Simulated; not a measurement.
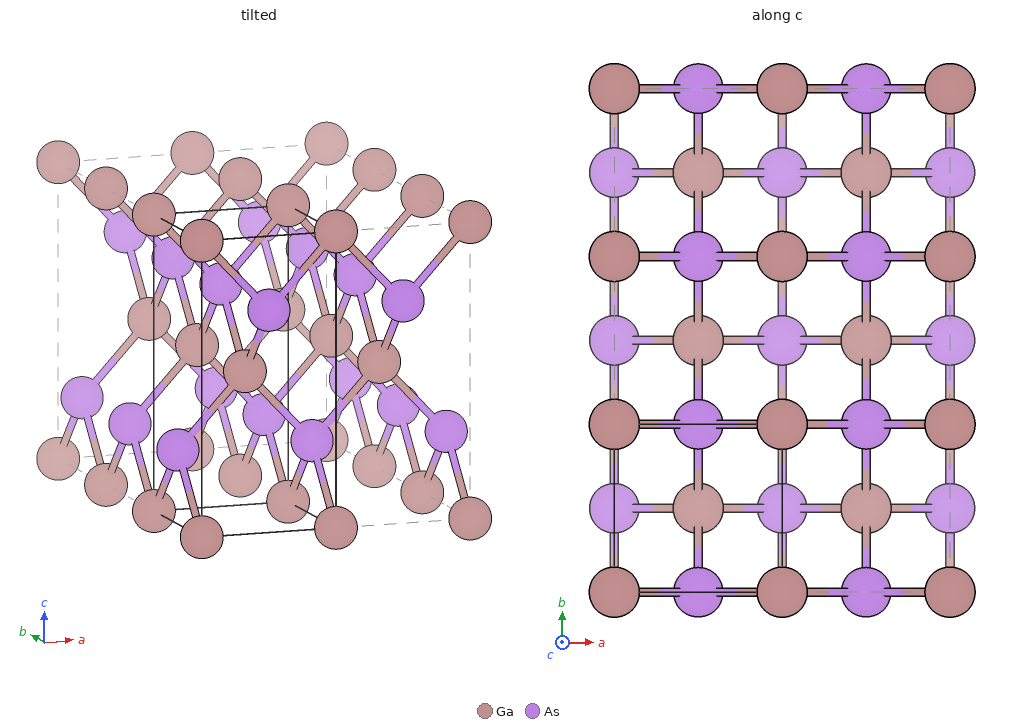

Ball-and-stick model, viewed slightly off an axis and along the c axis. The conventional unit cell (solid box) is repeated to 2×3×1 cells.

Chemical formula GaAs. The lattice is body-centred tetragonal and the space group I-4m2 (No. 119). Cell content: 2 Ga, 2 As, that is 2 formula units. Around each Ga lie four As. Each As atom has four Ga around it. The bonds build a three-dimensional framework.

The structure comes from a structure as deposited in the Crystallography Open Database. The cell was then strained or its atoms displaced on purpose. It was run through an electronic-structure code as a DFT input.

Cost: the PBE single point behind this took 22 s (wall time) on one thread of Intel Xeon at 2.5 GHz (Skylake/Cascade Lake). Shared host; development build.
